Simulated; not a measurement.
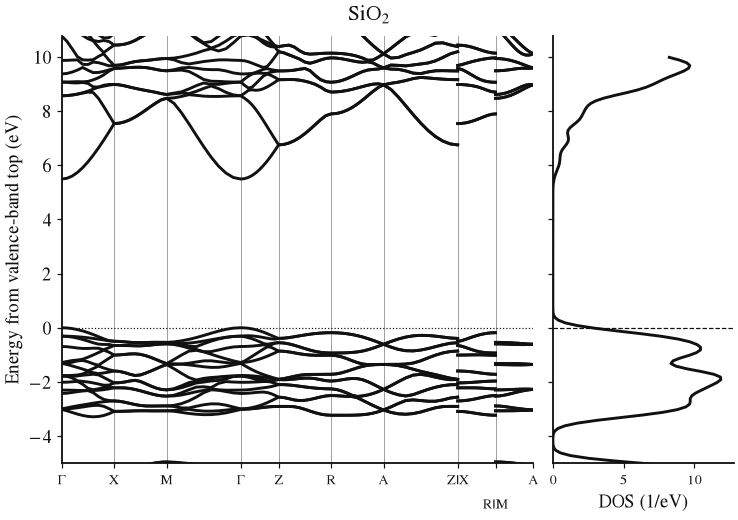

Band structure and density of states. Energies are counted from the top of the valence band. The DOS curve is built from the levels of the k mesh with Gaussians 0.55 eV wide, which also blur the band edges; ripples of that width can come from the mesh.

What lattice type does the k path imply?

Answer. A primitive tetragonal lattice: the path Γ–X–M–Γ–Z–R–A–Z|X–R|M–A runs through the special points of its Brillouin zone.

This input was run:

```yaml
crystal:
  lattice:
    - [4.97558882, 0.0, 0.0]
    - [0.0, 4.97558882, 0.0]
    - [0.0, 0.0, 6.90088944]
  atoms:
    - { symbol: Si, position: [0.80324656, 0.80324656, 0.5] }
    - { symbol: Si, position: [0.69675344, 0.30324656, 0.25] }
    - { symbol: Si, position: [0.30324656, 0.69675344, 0.75] }
    - { symbol: Si, position: [0.19675344, 0.19675344, 0.0] }
    - { symbol: O, position: [0.76175763, 0.11038707, 0.43204156] }
    - { symbol: O, position: [0.88961293, 0.23824237, 0.06795844] }
    - { symbol: O, position: [0.11038707, 0.76175763, 0.56795844] }
    - { symbol: O, position: [0.26175763, 0.38961293, 0.81795844] }
    - { symbol: O, position: [0.23824237, 0.88961293, 0.93204156] }
    - { symbol: O, position: [0.73824237, 0.61038707, 0.31795844] }
    - { symbol: O, position: [0.38961293, 0.26175763, 0.18204156] }
    - { symbol: O, position: [0.61038707, 0.73824237, 0.68204156] }
hamiltonian:
  xc: lda
  pseudopotentials: { kind: paw }
kpoints:
  mp_grid: { grid: [6, 6, 4] }
  band_path:
    path:
      - [[0.0, 0.0, 0.0], [0.0, 0.5, 0.0], [0.5, 0.5, 0.0], [0.0, 0.0, 0.0], [0.0, 0.0, 0.5], [0.0, 0.5, 0.5], [0.5, 0.5, 0.5], [0.0, 0.0, 0.5]]
      - [[0.0, 0.5, 0.0], [0.0, 0.5, 0.5]]
      - [[0.5, 0.5, 0.0], [0.5, 0.5, 0.5]]
    npoints: 10
scf:
  occupations: { method: fermi_dirac, width: 0.05 }
  n_extra_bands: 30
output:
  forces: true
  stress: true
  eigenvalues: true
  fatbands: true
```

System: SiO₂, space group P4_32_12 (No. 96), 12 atoms in the cell.

Level of theory: LDA, built-in PAW, no spin polarisation, no spin-orbit coupling, 6×6×4 k mesh, 420 eV cutoff, Fermi-Dirac smearing of 0.05 eV.

Metal, semiconductor or insulator, and what is the gap?

Answer. The material is gapped. The gap along this path is 5.49 eV and direct: both edges lie at Γ.

What are the direct gaps at A, Z and R?

Answer. The direct gaps are 9.58 eV at A, 7.14 eV at Z and 8.08 eV at R.

The PAW data sets were made with another functional. LDA, GGA and most meta-GGA functionals understate gaps. The usual form of SiO2 is α-quartz.

Timing: a run of the LDA band structure behind this (12 atoms in its input) took 82 s of wall time on 4 threads of Intel Xeon at 2.5 GHz (Skylake/Cascade Lake), with a peak memory of 0.84 GiB. Command: `dft run input.yaml --threads 4 --pin off --max-ram 11264MiB --backend cpu --events-out ev --progress --plain --runs-dir out`. The host was shared, and the program was a development build.
